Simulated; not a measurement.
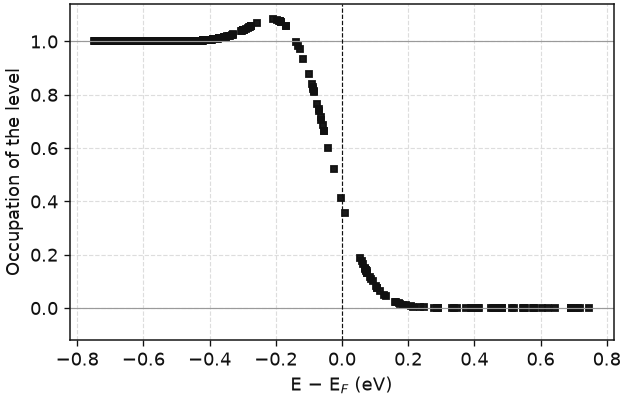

Occupations of the one-electron levels of the k mesh against their energy, from a run on NiH, space group Fm-3m, 4 atoms in the cell, with the program.

### Name the smearing function and its width.

cold (Marzari-Vanderbilt) smearing with a width of 0.15 eV. The occupations overshoot 1 below the Fermi level (up to 1.08) but never turn negative, and they are not symmetric about it.

Timing: the run behind this (4 atoms in its input) took 9.6 s on one thread of Intel Xeon 6975P-C (Granite Rapids). The host was shared with other jobs. The program was a development build.
